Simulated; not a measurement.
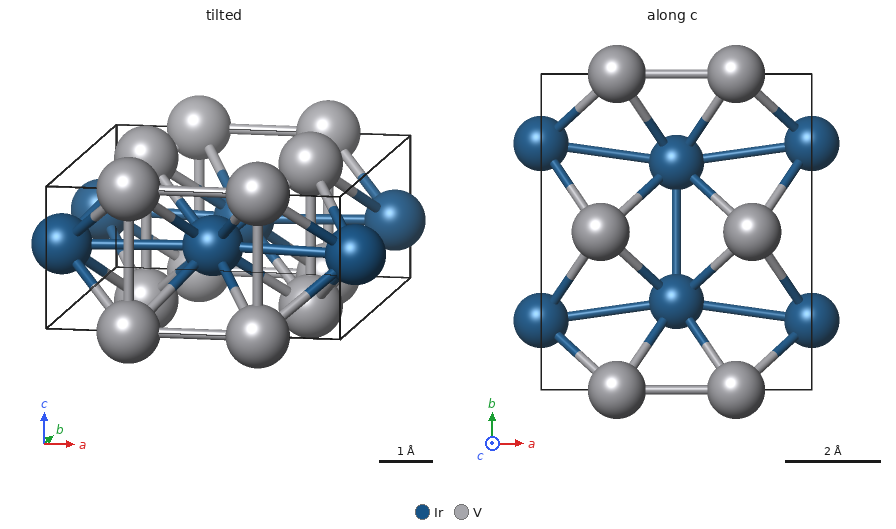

A ball-and-stick picture of a crystal structure, seen slightly off an axis and along the c axis. The wireframe shows the conventional unit cell. Cell: a = 5.75 Å, b = 6.71 Å, c = 2.78 Å, α = 90.00°, β = 90.00°, γ = 90.00°.

Origin: a structure as deposited in the Crystallography Open Database, scaled to 97.9 % of the listed volume; unrelaxed. A calculation with the program used it as input.

### Give a description of the structure.

The formula is VIr. Space group: Cmmm (No. 65). Lattice: base-centred orthorhombic. The cell comprises 4 formula units: 4 V, 4 Ir. The numbers of neighbours within bonding distance are V 11 and Ir 13. Some metal-metal contacts may not be counted.

The calculation: DFT, PAW plane waves, PBE, spin-orbit, with a 420 eV plane-wave basis, k-points about 0.29 Å⁻¹ apart, Fermi-Dirac smearing of 0.018 eV, no moments seeded, so the run stays non-magnetic, spinor wavefunctions.

### Is it conducting or gapped at this level?

No gap: in this calculation bands cross the Fermi level.

### Give the Bader charge of each element.

V +1.11 e; Ir -1.11 e.

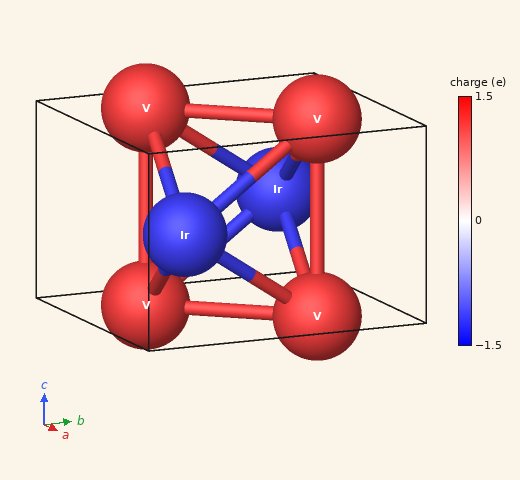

The atoms coloured by those charges. The run's cell of 4 atoms is drawn, so axes and origin can differ from the first picture.

### Is this the optimised geometry for these settings?

No. The largest force is 1.26 eV/Å, on V. The pressure is 10.3 GPa, so the cell would expand.

The run behind this (4 atoms in its input) needed 22 s of wall time on 2 threads (processor not recorded). The program was a development build.
